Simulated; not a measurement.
Read the following structure.

```
CELL_PARAMETERS angstrom
3.15972 0.00000 0.00000
-1.57986 2.73639 0.00000
0.00000 0.00000 32.30401
ATOMIC_POSITIONS crystal
S 0.66667 0.33333 0.45121
W 0.33333 0.66667 0.50000
S 0.66667 0.33333 0.54879
```

Give a crystallographic description of this input.

Answer. It has the composition WS2. Cell content 1 W, 2 S; Z = 1. The polyhedra are WS6 trigonal prisms; they share edges. Each S is bonded to three W in a trigonal pyramidal arrangement at 2.41 Å. W is linked to six S in a trigonal prismatic arrangement at 2.41 Å. Some metal-metal contacts may not be counted. The contacts within bonding distance build WS2 layers parallel to (001).

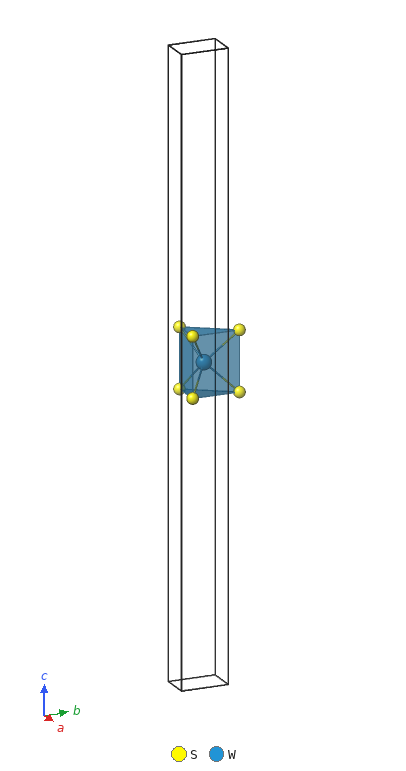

Shown here is a polyhedral view of the crystal, taken slightly off an axis. The edges of the simulation cell are marked. Some atoms of the next cells are drawn as well.

The model was built from a structure based on an entry of the Materials Project, from which a slab or single sheet was cut. Earlier steps of the study may have refined or changed the cell and positions. A calculation with the program used it as input.

The PBE+D3(BJ) single point behind this (3 atoms in its input) took 4.2 s of wall time on one thread (processor not recorded). The command was `dft run input.yaml --threads 1 --pin off --max-ram 3072MiB --backend cpu --events-out ev --progress --plain --runs-dir out`. The program was a development build.
